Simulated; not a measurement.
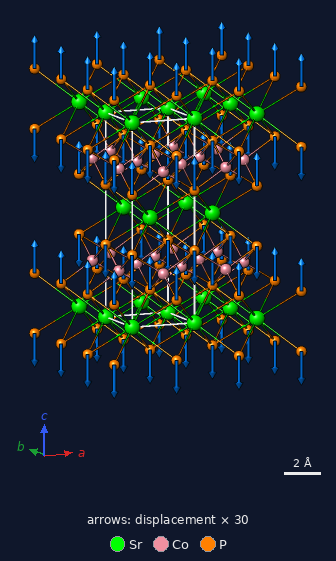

This is a relaxation of solid SrCo2P2 (set up in I4/mmm). The starting structure is drawn; blue arrows show the displacements, 30 times their true length.

A ball-and-stick model of the conventional cell (2 times the calculation's cell), repeated 2 × 2 × 1 with one cell outlined, seen slightly off an axis. Lengths and directions refer to the drawn axes.

Case: the database's cell, atoms relaxed.

Computed with DFT PBEsol, scalar-relativistic, plane waves, PAW. Settings: plane-wave cutoff 420 eV; k-point mesh 14 × 14 × 14; occupations gaussian; smearing width 0.1 eV; collinear spin; atoms relaxed in a fixed cell; force threshold 0.01 eV/Å; at most 40 steps.

Question: Atoms of which element are displaced furthest, and by how much?

Answer: Phosphorus: up to 0.066 Å, against 0.000 Å for strontium.

Question: What did the optimiser do to the structure, and how much energy did it gain?

Answer: The largest moves, 0.066 Å, are those of P atoms. Sr and Co stay in place. The cell stays as it was. Among the contacts that change: P–Sr 3.183 → 3.219 Å, Co–P 2.239 → 2.205 Å. Among the angles between lasting bonds that change: P–Co–P 115.8° → 118.7°. The space group stays I4/mmm (No. 139). The energy falls by 11.5 meV per atom in 3 accepted moves (4 points after the start). Largest force component: 0.86 eV/Å at the start, 0.00016 eV/Å at the end. 1 step only repeated the SCF at the same geometry. The run took 8 min on 1 thread of Arm Neoverse V1, with other jobs on the host, peak memory 1.1 GiB.
